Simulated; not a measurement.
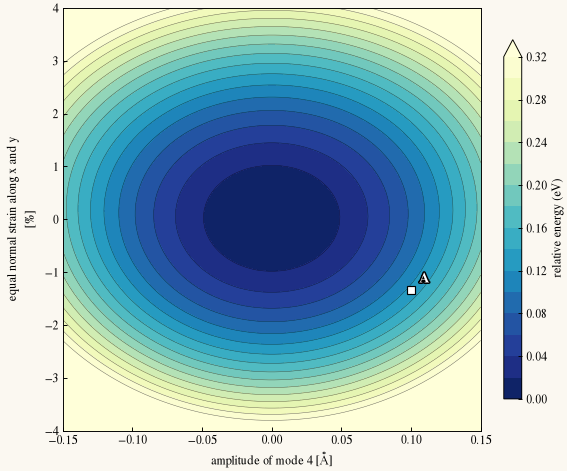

Al3Ru2 (I4/mmm, No. 139; 5 atoms in the cell). The energy is mapped over a normal mode and a strain (zone-centre modes of the 5-atom cell of this scan) (x along [1 0 0], y along [0 1 0], z along [0 0 1] of the conventional cell). The first coordinate is: amplitude of mode 4 (145 cm⁻¹), largest displacement in the unstrained cell; the second: equal normal strain along x and y. Nothing is relaxed (the pattern is fixed in fractional coordinates). The grid has 7 × 7 points; 28 points were computed and 21 follow by symmetry. Points are written as (first, second). Energies are in eV per cell, from the lowest grid point. Level of theory: DFT PBEsol, scalar-relativistic, plane waves, PAW. Settings: cutoff 420 eV, k-mesh 18×18×18, gaussian smearing 0.15 eV, no spin polarisation.

The picture shows filled contours, one colour for all values above the top of the scale, the point A. Between grid points the surface is interpolated.

### Is A at rest? If not, where is it pushed?

A, at (0.10 Å, −1.33 %), is not a stationary point. The computed force is 1.8 eV for each Å towards smaller values of the first coordinate and 0.06 eV for each 1 % towards larger values of the second coordinate.

PAW datasets: the set soft_1.

The run behind this (5 atoms in its input) took 28 min of wall time on 4 threads of Arm Neoverse N1. The command was `dft run input.yaml --threads 4 --pin off --max-ram 8192MiB --backend cpu --events-out ev --progress --plain --runs-dir out`. The host was shared, so the time is rough. The program was a development build.
